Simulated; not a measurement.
System: PtS.

Input file:

```
crystal:
  lattice:
    - [3.49590939, 0.0, 0.0]
    - [0.0, 3.49590939, 0.0]
    - [0.0, 0.0, 6.0505024204]
  atoms:
    - { symbol: Pt, position: [0.5, 0.0, 0.5] }
    - { symbol: Pt, position: [0.0, 0.5, 0.0] }
    - { symbol: S, position: [0.0, 0.0, 0.75] }
    - { symbol: S, position: [0.0, 0.0, 0.25] }
basis:
  ecutwfc: 420
kpoints:
  mp_grid: { grid: [10, 10, 6] }
hamiltonian:
  xc: pbe
scf:
  occupations: { method: gaussian, width: 0.02 }
output:
  forces: true
  stress: true
  eigenvalues: true
  write_density: true
  write_potential: true
  elf: true
  volumetric_format: npy
relax:
  adjacent_minimum: "off"
  f_tol: 0.01
  max_steps: 30
  cell: { stress_tol: 0.1, fix: [volume] }
```

Run with:

```sh
dft run input.yaml --threads 1 --pin off --max-ram 2560MiB --backend cpu --events-out ev --progress --plain --runs-dir out
```

Below, planes, directions and counts refer to the conventional cell (a = 3.48 Å, b = 3.48 Å, c = 6.11 Å, α = 90.00°, β = 90.00°, γ = 90.00°).

The fields are those of the run's last geometry, not of the input's.

Space group P4₂/mmc; a structure taken from a database or generated by program, which may or may not match a known phase; changed on purpose from its base cell (volume × 0.97, shape and atoms relaxed); computed pressure about 4 GPa in this cell.

Theory: DFT PBE, scalar-relativistic, plane waves, PAW.

What will maps of the valence pseudo-density and electron localisation function show?

Answer. Pt–S (2.31 Å): ρ at the midpoint is about 0.75 e/Å³; the ELF peaks at about 0.90 in the valence shell of S, 0.8 Å from its nucleus, and is about 0.45 at the midpoint.

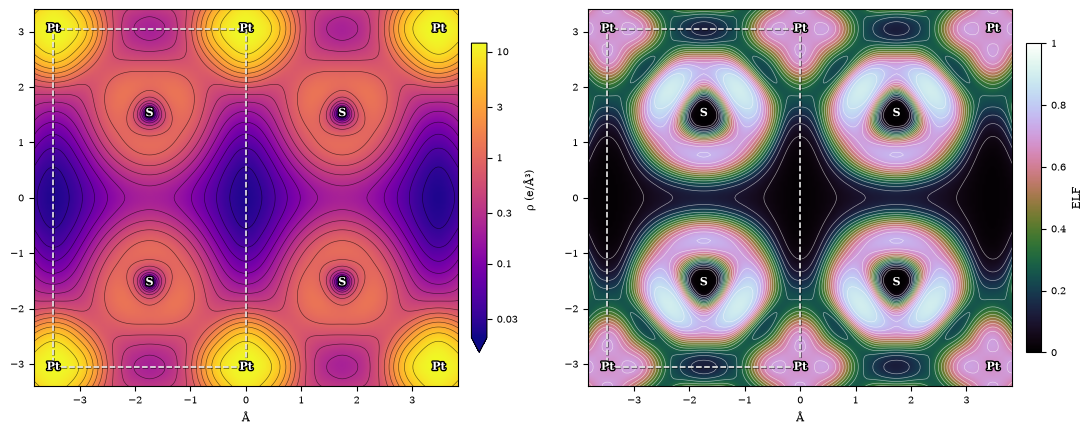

Computed valence pseudo-density and electron localisation function on the (100) plane of the conventional cell, in this order. 

Core electrons are frozen (PAW), and the valence fields are smoothed inside the atomic spheres.

A run of the PBE fixed-volume relaxation behind this (4 atoms in its input) needed 35 s of wall time on one thread of Arm Neoverse V2, with a peak memory of 0.42 GiB. The host was shared with other jobs. The program was a development build.
